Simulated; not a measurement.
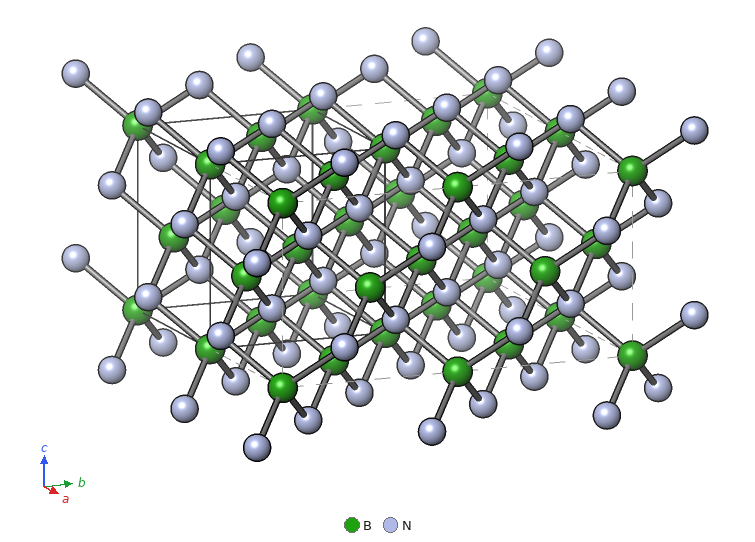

Crystal structure, ball-and-stick style, seen slightly off an axis. The solid frame is a single conventional unit cell within a 2×2×1 block. A few atoms beyond the faces are included. Cell: a = 3.628 Å, b = 3.628 Å, c = 3.628 Å, α = 90.00°, β = 90.00°, γ = 90.00°.

What is this?

Formula: BN. It takes space group F-43m (No. 216) on a face-centred cubic lattice. Prototype: zinc blende (sphalerite type). The cell has 8 atoms, namely 4 B, 4 N. B is surrounded by four N in a tetrahedral arrangement at about 1.6 Å. Around each N lie four B in a tetrahedral arrangement at about 1.6 Å. The bonds build a three-dimensional framework.

Starting structure: a structure listed in the Materials Project. Earlier steps of the study may have refined or changed the cell and positions. A calculation with the program used it as input.

Timing: the PBE phonon run behind this needed 9.6 s on one thread of Arm Neoverse V2, with a peak memory of 0.37 GiB. The host was shared with other jobs. The program was a development build.
